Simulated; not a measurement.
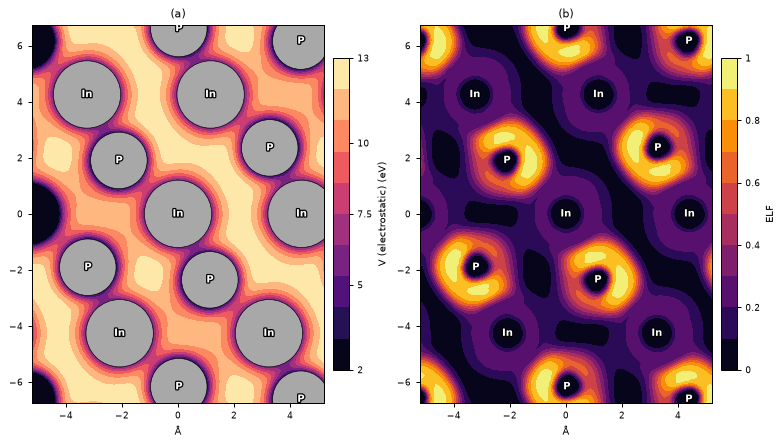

*InP3. (a) electrostatic potential energy of an electron; (b) ELF on the (110) plane of the conventional cell. Grey discs cover the atomic cores in the potential map.*

Space group R-3m.

Computed with an electronic-structure code, DFT LDA, scalar-relativistic, plane waves, PAW.

```
CELL_PARAMETERS angstrom
7.37793 0.00000 0.00000
-3.68896 6.38947 0.00000
0.00000 0.00000 9.73699
ATOMIC_POSITIONS crystal
In 0.00000 0.00000 0.27358
In 0.66667 0.33333 0.60691
In 0.33333 0.66667 0.94024
In 0.66667 0.33333 0.05976
In 0.33333 0.66667 0.39309
In 0.00000 0.00000 0.72642
P 0.51755 0.48245 0.27639
P 0.18422 0.81578 0.60972
P 0.85089 0.14911 0.94305
P 0.51755 0.03511 0.27639
P 0.18422 0.36844 0.60972
P 0.85089 0.70177 0.94305
P 0.96489 0.48245 0.27639
P 0.63156 0.81578 0.60972
P 0.29823 0.14911 0.94305
P 0.14911 0.85089 0.05695
P 0.81578 0.18422 0.39028
P 0.48245 0.51755 0.72361
P 0.70177 0.85089 0.05695
P 0.36844 0.18422 0.39028
P 0.03511 0.51755 0.72361
P 0.14911 0.29823 0.05695
P 0.81578 0.63156 0.39028
P 0.48245 0.96489 0.72361
```

**What does the map show?**

The section cuts through In and P sites. In–P (2.61 Å): the ELF peaks at about 0.90 in the valence shell of P, 0.8 Å from its nucleus, and is about 0.55 at the midpoint. In–P (2.84 Å): the ELF peaks at about 0.90 in the valence shell of P, 0.8 Å from its nucleus, and drops to about 0.20 between the two atoms. Outside the cores the potential energy rises away from the atoms and is highest about 1.9 Å from the nearest atoms; its zero is arbitrary.

Time and hardware: a run of the LDA cell relaxation behind this (8 atoms in its input) took 15 s of wall time on 2 threads of AMD EPYC 9R45 (Zen 5), with a peak memory of 0.53 GiB. Command: `dft run input.yaml --threads 2 --pin off --max-ram 5120MiB --backend cpu --events-out ev --progress --plain --runs-dir out`. The host was shared, and the program was a development build.
